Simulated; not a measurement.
**Pb8Se3S4 (cell with a defect): density, localisation and related maps**

Input

```
crystal:
  lattice:
    - [4.2446121208, -2.4506279506, 6.9299782925]
    - [0.0, 4.9012559011, 6.9299782925]
    - [-4.2446121208, -2.4506279506, 6.9299782925]
  atoms:
    - { symbol: Pb, position: [0.7532544913, 0.7532544913, 0.7532544913] }
    - { symbol: Pb, position: [0.2532544913, 0.7532544913, 0.2532544913] }
    - { symbol: Pb, position: [0.7532544913, 0.2532544913, 0.2532544913] }
    - { symbol: Pb, position: [0.2532544913, 0.2532544913, 0.7532544913] }
    - { symbol: Pb, position: [0.2467455087, 0.2467455087, 0.2467455087] }
    - { symbol: Pb, position: [0.7467455087, 0.2467455087, 0.7467455087] }
    - { symbol: Pb, position: [0.2467455087, 0.7467455087, 0.7467455087] }
    - { symbol: Pb, position: [0.7467455087, 0.7467455087, 0.2467455087] }
    - { symbol: Se, position: [0.0, 0.0, 1.0] }
    - { symbol: Se, position: [0.0, 0.5, 0.5] }
    - { symbol: Se, position: [0.5, 0.5, 0.0] }
    - { symbol: S, position: [0.5, 0.5, 0.5] }
    - { symbol: S, position: [1.0, 0.5, 1.0] }
    - { symbol: S, position: [0.5, 1.0, 1.0] }
    - { symbol: S, position: [1.0, 1.0, 0.5] }
basis:
  ecutwfc: 420
kpoints:
  mp_grid: { grid: [6, 6, 6] }
hamiltonian:
  xc: pbesol
scf:
  occupations: { method: gaussian, width: 0.1 }
output:
  forces: true
  stress: true
  eigenvalues: true
  write_density: true
  write_potential: true
  elf: true
  volumetric_format: npy
relax:
  adjacent_minimum: "off"
  f_tol: 0.02
  max_steps: 50
```

Command:

```sh
dft run input.yaml --threads 4 --pin off --max-ram 9216MiB --backend cpu --events-out ev --progress --plain --runs-dir out
```

The fields are those of the relaxed geometry.

Level of theory: DFT PBEsol, scalar-relativistic, plane waves, PAW.

Core electrons are frozen (PAW), and the valence fields are smoothed inside the atomic spheres.

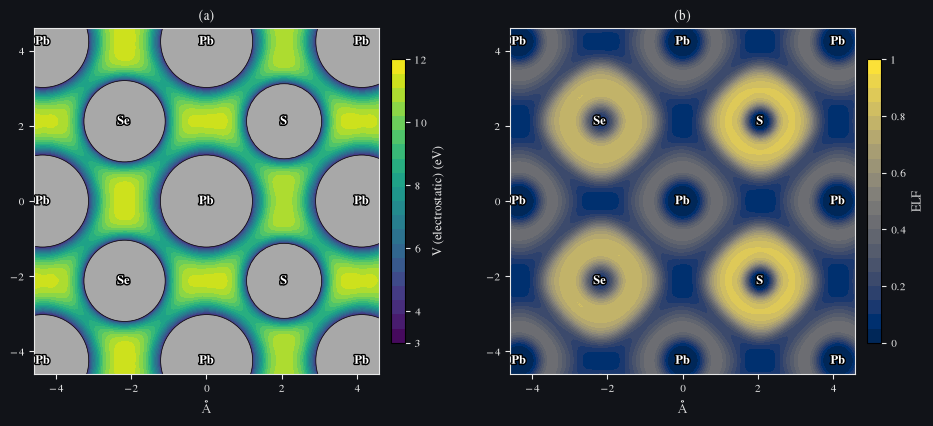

Figure 1. (a) electrostatic potential energy of an electron; (b) ELF on the (011) plane of the calculation cell. Grey discs cover the atomic cores in the potential map.

Question: Describe what can be read from this map.

Answer: The section cuts through Pb, Se and S sites. Pb–S (2.96 Å): the ELF peaks at about 0.85 in the valence shell of S, 0.8 Å from its nucleus, and drops to about 0.25 between the two atoms. Pb–Se (3.04 Å): the ELF is about 0.30 at the midpoint. Outside the cores the potential energy rises away from the atoms and is highest about 2.1 Å from the nearest atoms; its zero is arbitrary.

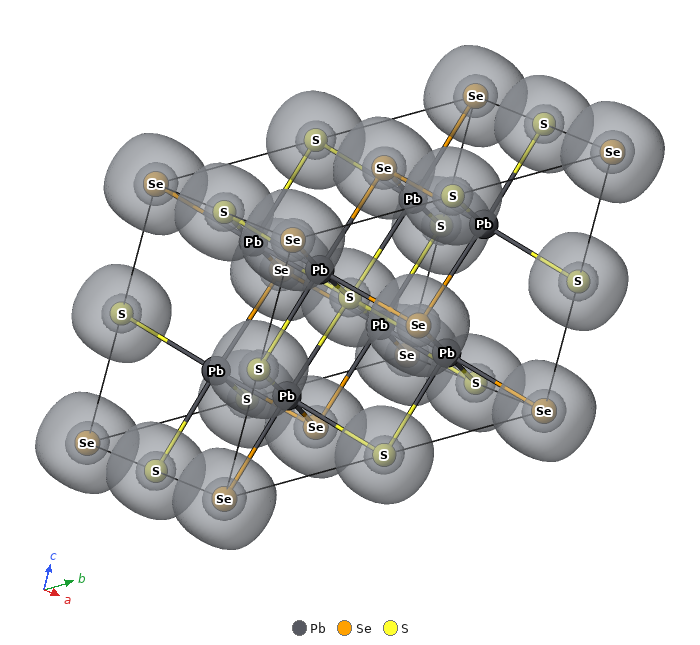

Figure 2. Isosurface of the electron localisation function at 0.65 (grey), seen slightly off an axis. Core shells and regions of very low density are left out. Sticks mark near contacts.

Question: Where are the electrons localised?

Answer: The ELF exceeds this value in four regions wrapped around S (the valence shell of each) and three regions wrapped around Se (the valence shell of each), counted in one cell of 15 atoms. Regions shared between cells count once.

Question: Does the calculation make it a metal, or give it a gap?

Answer: It has no gap at the Fermi level in this calculation.

Cost: the PBEsol relaxation behind this (15 atoms in its input) took 99 s (wall time) on 4 threads of Arm Neoverse V2, with a peak memory of 2 GiB. The host was shared, so the time is rough. The program was a development build.
